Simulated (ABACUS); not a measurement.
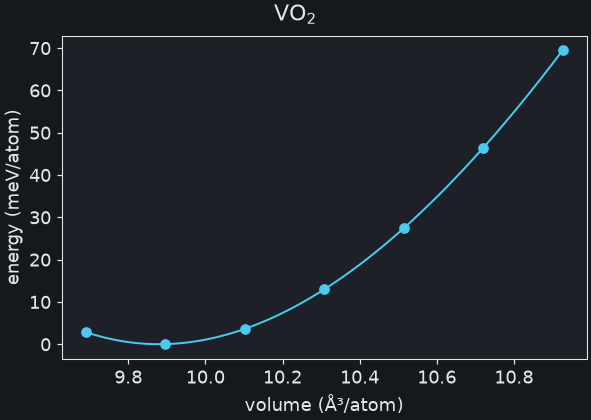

The picture above shows the energy against volume for VO₂, space group P4_2/mnm (No. 136).

Structure:
```yaml
crystal:
  lattice:
    - [4.50720, 0.00000, 0.00000]
    - [0.00000, 4.50720, 0.00000]
    - [0.00000, 0.00000, 3.04445]
  atoms:
    - { symbol: V, position: [0.50000, 0.50000, 0.50000] }
    - { symbol: V, position: [0.00000, 0.00000, 0.00000] }
    - { symbol: O, position: [0.20036, 0.79964, 0.50000] }
    - { symbol: O, position: [0.79964, 0.20036, 0.50000] }
    - { symbol: O, position: [0.70036, 0.70036, 0.00000] }
    - { symbol: O, position: [0.29964, 0.29964, 0.00000] }
```

How it was computed, with ABACUS 3.10.1: DFT in plane waves or numerical atomic orbitals with pseudopotentials, collinear spins; energies at scaled volumes of the given cell, shape and fractions fixed, counted from the fit's minimum, third-order Birch-Murnaghan fit. Level: PBE, collinear spin.

```csv
setting,value
k mesh,6×6×9
occupations,Fermi–Dirac
smearing width,0.05 eV
potentials,PseudoDojo NC SR 0.4.1 PBE standard
wave cutoff,1143 eV
density cutoff,4572 eV
program settings,basis pw
```

From this curve and the settings, what does the calculation give for the pressure at the same points?

The pressure falls from 4.85 GPa at volume 9.69 Å³/atom to −19.43 GPa at 10.93 Å³/atom, and changes sign near 9.88 Å³/atom.

```
volume (Å³/atom)  pressure (GPa)
            9.69            4.85
            9.90           -0.44
           10.10           -5.15
           10.31           -9.36
           10.51          -13.12
           10.72          -16.46
           10.93          -19.43
```

Caveats: the atomic fractions, and in a volume scan the shape, are frozen while scaling, which makes layered, chain and framework solids too stiff.

Run times: 8 timed runs behind this (PBE equation of state; inputs of 6 atoms) took 41 s to 5.8 min of wall time each (median 50 s), on 4 MPI ranks of AMD EPYC 9R45 (Zen 5). Launch command: `OMP_NUM_THREADS=1 mpirun -np 4 abacus > log`. The hosts were shared, so the times are rough.
